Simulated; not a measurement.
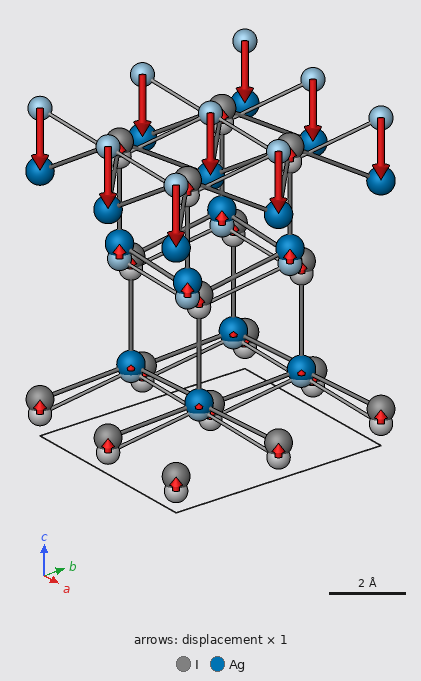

A (1 1 1) slab of AgI as cut from the relaxed bulk, drawn pale, and a changed version of it, drawn solid. The red arrows show how the atoms are displaced, at true length. The picture is a ball-and-stick view of the 2 × 2 repeat of the cell, outlined in the plane, without the vacuum, seen slightly off an axis.

Computed with DFT PBEsol, scalar-relativistic, plane waves, PAW. Set-up: plane-wave cutoff 420 eV; occupations gaussian; no spin polarisation. The k-mesh is chosen for each cell (8×8×8, 6×6×1). Smearing widths differ between the runs.

Question: Describe the change and its computed effect.

Answer: The atoms of the slab are relaxed at the bulk's in-plane cell. The surface energy (mean of the two faces) falls from 0.37 to 0.14 J/m². The top spacing, between the Ag and I planes, goes from 0.93 to -1.20 Å (−228.5 %), the bottom one (I to Ag) from 0.93 to 0.69 Å (−25.5 %). The lattice vectors keep their values. An Ag atom moves most relative to the structure's centre: 1.72 Å along the normal (−c). Largest moves by element: Ag 1.72 Å, I 0.41 Å. Some distances before and after: Ag–I 2.793 → 2.723 to 2.962 Å.

Wall-clock times, where recorded: PBEsol single point (2 runs, 2 to 6 atoms), 4 to 13 s each on 1 to 2 threads; PBEsol relaxation (6 atoms), 2.6 min on one thread. They ran on Intel Xeon Platinum 8259CL (Skylake/Cascade Lake), where recorded. The times give a sense of scale, and aren't a controlled comparison. Some hosts were shared with other jobs. The program was a development build.
